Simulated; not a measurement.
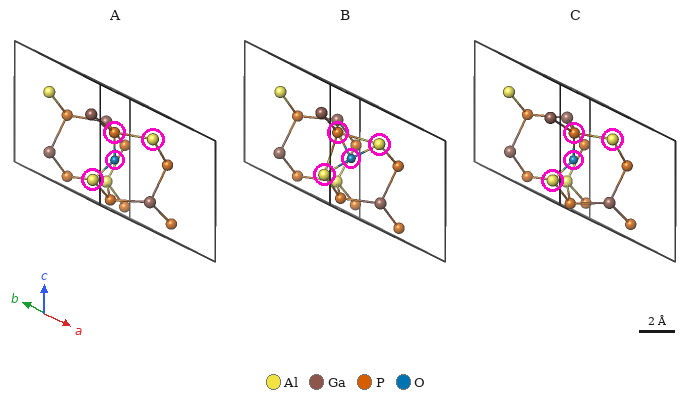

3 geometries from a converged minimum-energy path of a defect cell of composition Al₄Ga₄P₈O (17 atoms in the cell), shuffled. A ball-and-stick model of the simulation cell (origin moved), seen from a free direction. The atoms that move most are ringed. Bonds to atoms that aren't drawn are left out.

Level of theory: DFT PBE, scalar-relativistic, plane waves, PAW. Settings: plane-wave cutoff 420 eV; k-point mesh 3 × 3 × 3; Gaussian smearing 0.02 eV; 3 movable images; climbing image.

Q: Which frame is the top of the path?

A: B. In order along the path, whose images run from 0 to 4: B (image 2, +0.64 eV), A (image 3, +0.02 eV), C (image 4, 0.00 eV). The O atom travels furthest, 1.05 Å from end to end, along [−1 0 −1], on a path that bends up to 0.63 Å away from the straight line. It doesn't move alone: P (0.65 Å) moves with it.

Limits of the set-up: the periodic images lie only 7.8 Å apart, so the values are limited by the cell's size.

Cost: a run of the PBE path search behind this (17 atoms in its input) needed 7.3 min on 4 threads of AMD EPYC 7R43 (Zen 3), with a peak memory of 2 GiB. The host was shared, and the program was a development build.
